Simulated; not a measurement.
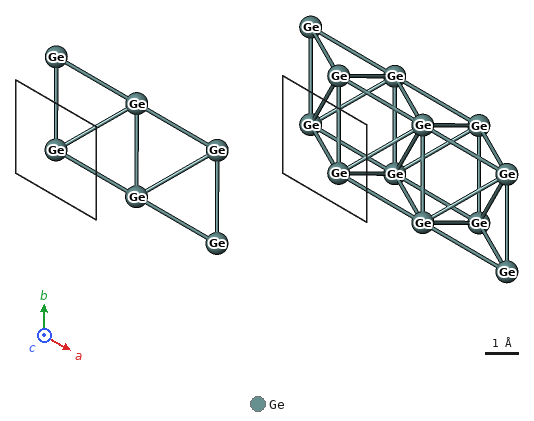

Two geometries of a crystal of Ge (set up in Cmcm), drawn at one scale. One is the start of a relaxation, the other its converged end. The picture is a ball-and-stick view of the cell of the calculation, repeated 3 × 2 × 1 with one cell outlined, seen along the c axis.

All numbers below come from Kohn-Sham DFT of a periodic cell, PBE with D3(BJ), built-in PAW. (plane-wave cutoff 420 eV; k-point mesh 10 × 10 × 6; occupations fermi-dirac; smearing width 0.05 eV; no spin polarisation; cell and atoms relaxed; force threshold 0.01 eV/Å; at most 40 steps)

Q: Which of the two is the end point?

A: The left one is the relaxed one. The run lets cell and atoms move. Over 19 accepted moves (24 points after the start) the energy falls by 73.0 meV per atom. Largest force component: 0.00069 eV/Å at the start, under 0.0001 eV/Å at the end. The pressure goes from 1.04 to 0.01 GPa. The line search rejected the trial steps at points 12, 16, 18 of the run, counted from 0. The SCF was repeated twice at an unchanged geometry on a basis and grid sized afresh for the cell, which shifted the energy by 0.8 meV per atom at most. The largest moves relative to the cell, 0.82 Å, are those of Ge atoms. The volume changes by +1.4 %, with a = b 2.991 → 2.858 Å (−4.5 %), c 4.728 → 5.235 Å (+10.7 %), γ 120.3° → 120.0°. Some distances before and after: Ge–Ge 2.924 → 3.875 Å, Ge–Ge 2.928 → 2.618 Å, Ge–Ge 2.991 → 2.858 Å. Within 0.06 Å the space group is P6_3/mmc at the start and P6/mmm at the end; at a tighter tolerance it can be lower.

A run of the PBE+D3(BJ) cell relaxation behind this (2 atoms in its input) took 50 s (wall time) on 2 threads of Arm Neoverse V2, with a peak memory of 0.36 GiB. Launch command: `dft run input.yaml --threads 2 --pin off --max-ram 5632MiB --backend cpu --events-out ev --progress --plain --runs-dir out`. The host was shared, so the time is rough. The program was a development build.
